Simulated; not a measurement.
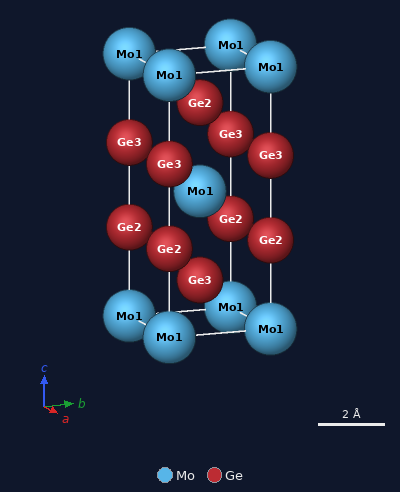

The input geometry of run A (spheres-only view of the cell 2 times as large as that of the calculation, set on its symmetry axes, seen slightly off an axis; atoms are numbered from 1 in the order of the input).

## Two runs on Ge2Mo

System: Ge2Mo (I4/mmm, 3 atoms in the cell).
Method of run A: Kohn-Sham DFT of a periodic cell, LDA, built-in PAW, no spin polarisation.

The structure derives from a Materials Project entry. Text and figures count atoms from 1; the logs count them from 0 in places.

**Input, run A**
```yaml
crystal:
  lattice:
    - [-1.6489545417, 1.6489545417, 4.0657177649]
    - [1.6489545417, -1.6489545417, 4.0657177649]
    - [1.6489545417, 1.6489545417, -4.0657177649]
  atoms:
    - { symbol: Mo, position: [0.0, 0.0, 0.0] }
    - { symbol: Ge, position: [0.33832571, 0.33832571, 0.0] }
    - { symbol: Ge, position: [0.66167429, 0.66167429, 0.0] }
hamiltonian:
  xc: lda
  pseudopotentials: { kind: paw }
kpoints:
  mp_grid: { grid: [11, 11, 11] }
scf:
  occupations: { method: fermi_dirac, width: 0.05 }
output:
  forces: true
  stress: true
  eigenvalues: true
```

Launched with:
```bash
dft run input.yaml --threads 2 --pin off --max-ram 5632MiB --backend cpu --events-out ev --progress --plain --runs-dir out
```

Hardware: 2 threads of Intel Xeon @ 2.70GHz, 189 GiB of memory available, shared host.

**Output, shortened to warnings, some set-up lines, iterations and results (run A)**
```
Basis set: ecut = 420 eV, 865 PW (Γ), FFT grids on a1+a3, a2+a3, a3
Symmetry: 16 space group operations
k-points: 126 of 1331
Initial density: superposition of atomic densities (neutral atoms: chi_scale 0, normalization atom), corrected by the library's trained network
[...]
SCF iter   1: F=—  HF=-13275.005887 eV  |F-HF|=—  |Δ(HF+E_count)|=         —  Δρ=7.63e-3  dr2=1.85e-2  ethr=1.77e-3  ⟨swp⟩=5.8  Hψ=13178  notcnv=0
SCF iter   2: F=—  HF=-13275.002765 eV  |F-HF|=—  |Δ(HF+E_count)|=   3.12e-3  Δρ=3.63e-3  dr2=3.29e-3  ethr=4.40e-5  ⟨swp⟩=2.8  Hψ=6439  notcnv=0
SCF iter   3: F=—  HF=-13275.002082 eV  |F-HF|=—  |Δ(HF+E_count)|=   6.84e-4  Δρ=1.35e-3  dr2=5.21e-4  ethr=7.82e-6  ⟨swp⟩=1.3  Hψ=3274  notcnv=0
SCF iter   4: F=—  HF=-13275.001921 eV  |F-HF|=—  |Δ(HF+E_count)|=   1.61e-4  Δρ=3.32e-4  dr2=5.72e-5  ethr=1.24e-6  ⟨swp⟩=2.0  Hψ=5358  notcnv=0
SCF iter   5: F=—  HF=-13275.001894 eV  |F-HF|=—  |Δ(HF+E_count)|=   2.67e-5  Δρ=1.33e-4  dr2=5.05e-6  ethr=1.36e-7  ⟨swp⟩=2.0  Hψ=5343  notcnv=0
SCF iter   6: F=—  HF=-13275.001893 eV  |F-HF|=—  |Δ(HF+E_count)|=   1.40e-6  Δρ=1.83e-5  dr2=1.28e-7  ethr=1.20e-8  ⟨swp⟩=2.1  Hψ=4893  notcnv=0
SCF iter   7: F=-13275.001893 eV  HF=-13275.001893 eV  |F-HF|=1.31e-8  |Δ(HF+E_count)|=   5.56e-9  Δρ=5.14e-6  dr2=1.92e-8  ethr=2.38e-10  ⟨swp⟩=5.1  Hψ=10730  notcnv=0
SCF 1 converged in 7 iterations: F = -13275.001893 eV  dr2 = 1.92e-8
SCF converged after 7 iterations
Free energy (F): -13275.001893 eV
Harris-Foulkes:  -13275.001893 eV  (|F-HF|=1.31e-8)
Internal energy: -13274.995610 eV  (E = F + TS)
E sigma→0 (E₀):  -13274.998751 eV
Entropy (-TS):   -0.006283 eV (-2.094 meV/atom)
Fermi energy:    17.105647 eV
--- Per-component energies (eV) ---
  E_band       = -172.102430
  E_kinetic    = 671.687290
  E_local      = -4623.304267  (includes V_loc(G=0)·N_el)
  E_nonlocal   = 992.632352
  E_hartree    = 1966.662253
  E_xc         = -336.481751
  E_vxc        = -363.742889  (∫ρ·V_xc dr)
  E_paw        = -6973.050410  (= ΣΔE_a)
  E_vpaw       = -782.698728  (= ΣTr[D̂ρ^β])
  E_aug_tail   = 0.000693  (compensation charges beyond the density's cutoff)
  E_ewald      = -4977.431238
  E_core_change = 4.289469  (= ΣΔE_core)
  E_smearing   = -0.006283  (= −TS)
  E_closure    = -0.000000  (closes the sum)
  Σ components = -13275.001893   (vs F -13275.001893, Δ=0.00e0)
--- Forces (eV/Å), atoms counted from 1 ---
  atom   1  Mo    -0.00000000     0.00000000    -0.00000000
  atom   2  Ge    -0.00000000    -0.00000000    -0.04993065
  atom   3  Ge     0.00000000     0.00000000     0.04993065
  max |Σ_I F_I| component: 6.94e-18 eV/Å
--- Stress (GPa, compression-positive) ---
       -3.040540      -0.000000       0.000000
       -0.000000      -3.040540       0.000000
        0.000000       0.000000      -1.143623
  P = ⅓ Tr σ = -2.4082 GPa (-24.082 kbar)
```

For run B the input was changed thus:
```diff
-  xc: lda
+  xc: r2scan
```

Predict how the results change.

The total energies belong to different methods, so their difference says nothing on which is more stable or more accurate. The pressure goes from −2.41 to 3.81 GPa. The functional changes from LDA to r2SCAN. The number of SCF iterations is the same. The default cutoff goes from 420 to 500 eV with the change. The plane waves at Γ go from 865 to 1083. On the same kind of shared host run B took about 2.1 times as long.

**Output, shortened to warnings, some set-up lines, iterations and results (run B)**
```
Basis set: ecut = 500 eV, 1083 PW (Γ), FFT grids on a1+a3, a2+a3, a3, exchange–correlation on 100×100×144 points (64 copies of the dense FFT grid, shifted against one another)
Symmetry: 16 space group operations
k-points: 126 of 1331
Initial density: superposition of atomic densities (neutral atoms: chi_scale 0, normalization atom), corrected by the library's trained network
[...]
SCF iter   1: F=—  HF=-13573.660667 eV  |F-HF|=—  |Δ(HF+E_count)|=         —  Δρ=1.02e-2  dr2=3.49e-2  dr2_τ=2.09e-2  ethr=1.77e-3  ⟨swp⟩=5.9  Hψ=13181  notcnv=0
SCF iter   2: F=—  HF=-13573.692060 eV  |F-HF|=—  |Δ(HF+E_count)|=   3.14e-2  Δρ=4.17e-3  dr2=2.35e-3  dr2_τ=8.93e-4  ethr=8.30e-5  ⟨swp⟩=2.0  Hψ=6999  notcnv=0  defer=57
SCF iter   3: F=—  HF=-13573.692631 eV  |F-HF|=—  |Δ(HF+E_count)|=   5.71e-4  Δρ=2.46e-3  dr2=8.60e-4  dr2_τ=2.92e-5  ethr=5.59e-6  ⟨swp⟩=2.0  Hψ=5731  notcnv=0  defer=57
SCF iter   4: F=—  HF=-13573.693037 eV  |F-HF|=—  |Δ(HF+E_count)|=   4.06e-4  Δρ=3.48e-4  dr2=3.88e-5  dr2_τ=5.55e-6  ethr=2.05e-6  ⟨swp⟩=2.0  Hψ=4127  notcnv=0  defer=57
SCF iter   5: F=—  HF=-13573.693067 eV  |F-HF|=—  |Δ(HF+E_count)|=   2.96e-5  Δρ=1.51e-4  dr2=8.74e-6  dr2_τ=3.58e-7  ethr=9.23e-8  ⟨swp⟩=2.0  Hψ=5300  notcnv=0  defer=57
SCF iter   6: F=—  HF=-13573.693075 eV  |F-HF|=—  |Δ(HF+E_count)|=   8.01e-6  Δρ=2.42e-5  dr2=2.96e-7  dr2_τ=1.50e-8  ethr=2.08e-8  ⟨swp⟩=2.0  Hψ=4088  notcnv=0  defer=57
SCF iter   7: F=-13573.693075 eV  HF=-13573.693075 eV  |F-HF|=6.24e-9  |Δ(HF+E_count)|=   2.33e-7  Δρ=7.71e-6  dr2=2.63e-8  dr2_τ=2.35e-9  ethr=2.38e-10  ⟨swp⟩=6.5  Hψ=12139  …
SCF 1 converged in 7 iterations: F = -13573.693075 eV  dr2 = 2.63e-8
SCF converged after 7 iterations
Free energy (F): -13573.693075 eV
Harris-Foulkes:  -13573.693075 eV  (|F-HF|=6.24e-9)
Internal energy: -13573.689532 eV  (E = F + TS)
E sigma→0 (E₀):  -13573.691304 eV
Entropy (-TS):   -0.003543 eV (-1.181 meV/atom)
Fermi energy:    17.409762 eV
--- Per-component energies (eV) ---
  E_band       = -189.523222
  E_kinetic    = 668.350694
  E_local      = -4607.348635  (includes V_loc(G=0)·N_el)
  E_nonlocal   = 984.392916
  E_hartree    = 1967.173157
  E_xc         = -319.727255
  E_vxc        = -396.891879  (∫ρ·V_xc dr)
  E_paw        = -7286.706461  (= ΣΔE_a)
  E_vpaw       = -797.363450  (= ΣTr[D̂ρ^β])
  E_aug_tail   = 0.000024  (compensation charges beyond the density's cutoff)
  E_vtau       = 24.991372  (kinetic-family band-sum trace: ∫τ·v_τ [+ j·A + Jᵃ·Aᵃ] dr)
  E_ewald      = -4977.431238
  E_core_change = -2.392735  (= ΣΔE_core)
  E_smearing   = -0.003543  (= −TS)
  E_closure    = 0.000000  (closes the sum)
  Σ components = -13573.693075   (vs F -13573.693075, Δ=0.00e0)
--- Forces (eV/Å), atoms counted from 1 ---
  atom   1  Mo    -0.00000000     0.00000000     0.00000000
  atom   2  Ge     0.00000000    -0.00000000    -0.06443890
  atom   3  Ge     0.00000000    -0.00000000     0.06443890
  max |Σ_I F_I| component: 1.04e-16 eV/Å
--- Stress (GPa, compression-positive) ---
        3.633449      -0.000000       0.000000
       -0.000000       3.633449      -0.000000
        0.000000       0.000000       4.175466
  P = ⅓ Tr σ = 3.8141 GPa (38.141 kbar)
```

**The two runs side by side**

| quantity | run A | run B |
| --- | --- | --- |
| outcome | converged | converged |
| free energy per atom (eV) | −4425.0006 | −4524.5644 |
| energy per atom, smearing taken to zero (eV) | −4424.9996 | −4524.5638 |
| gap on the mesh (eV) | 0.00 | 0.00 |
| pressure (GPa) | −2.41 | 3.81 |
| largest force (eV/Å) | 0.050 | 0.064 |
| SCF iterations | 7 | 7 |
| irreducible k-points | 126 | 126 |
| plane waves at Γ | 865 | 1083 |
| wall time (shared host) | 5.6 s | 12 s |
